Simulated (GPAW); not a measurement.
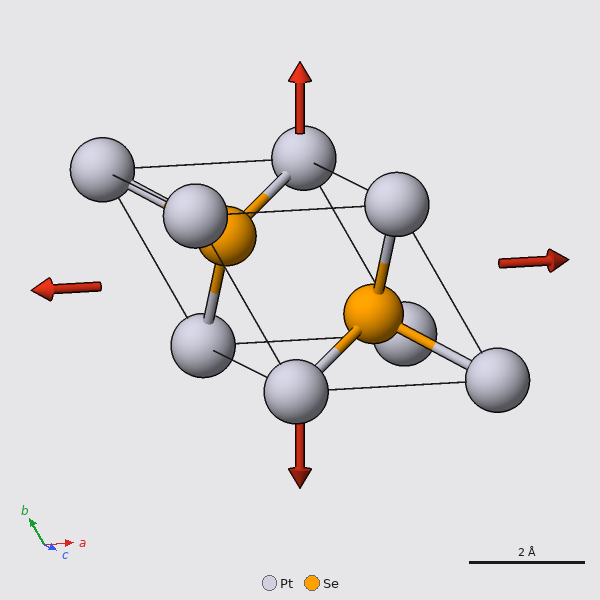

PtSe₂, cadmium iodide (CdI₂, 1T) type, space group P-3m1 (No. 164). The run's cell of 3 atoms is drawn unstrained, with atoms on its boundary repeated; the arrows mark the Cartesian directions x (along a) and y, along which it is stretched or compressed while the other dimension is held. The atoms keep their fractional positions. The cell is a structure as deposited in the Crystallography Open Database.

Alike in all runs: GPAW 26.7.0; functional PBEsol; potentials PAW data sets generated in the run's folder for this functional; cutoff 600 eV; k mesh 8 × 8 × 5 on the run's cell of 3 atoms; occupations fermi-dirac, width 0.05 eV; no spin polarisation; no spin-orbit coupling. Stress is positive in compression, averaged over the directions named.

| strain (%) | ΔE (meV/atom) | stress along x/y (GPa) | stress across, z (GPa) |
| --- | --- | --- | --- |
| −4 | 107.6 | 20.39 | 11.73 |
| −2 | 32.4 | 10.61 | 5.80 |
| −1 | 11.3 | 6.41 | 3.36 |
| 0 | 0.0 | 2.62 | 1.22 |
| +1 | -2.3 | -0.79 | -0.65 |
| +2 | ? | ? | ? |
| +4 | 37.9 | -9.03 | -4.94 |

How stiff is the crystal along the strain, and what belongs in the row left out?

The slope at zero strain is -367 GPa per unit strain, so the clamped-ion biaxial stiffness at fixed height (C11 + C12 in these axes where the plane is isotropic) is about 370 GPa. The fit puts the stress at +2 % at -3.97 GPa. The run gave -3.85 GPa along, -2.29 GPa across and ΔE = 3.8 meV/atom.

At which strain does the stress along the strained direction vanish?

Near +0.7 %: the cell as given is compressed along it at this level of theory (2.6 GPa), so the energy is least there and not at zero.

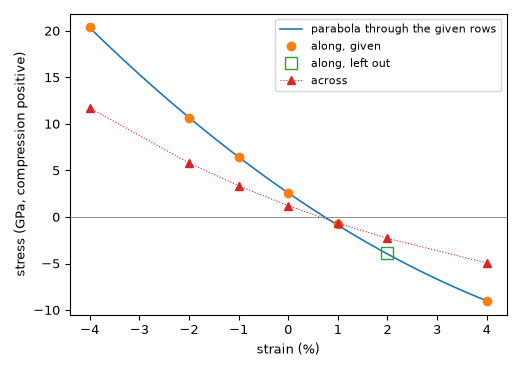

Stress against strain.

Caveat: the density grid can change from cell to cell, which puts small steps into energies and stress; letting the atoms relax at each strain would lower the stiffness, in open frameworks by much; the slope belongs to a cell under 3 GPa of compression, not to the crystal at rest; spin-orbit coupling is left out, which matters for Pt, if less for volumes and forces than for levels.

Timing: 7 timed runs behind this (PBEsol single point; inputs of 3 atoms) took 42 to 46 s of wall time each (median 44 s), on one thread of Arm Neoverse V2. The hosts were shared with other jobs, which can slow a run.
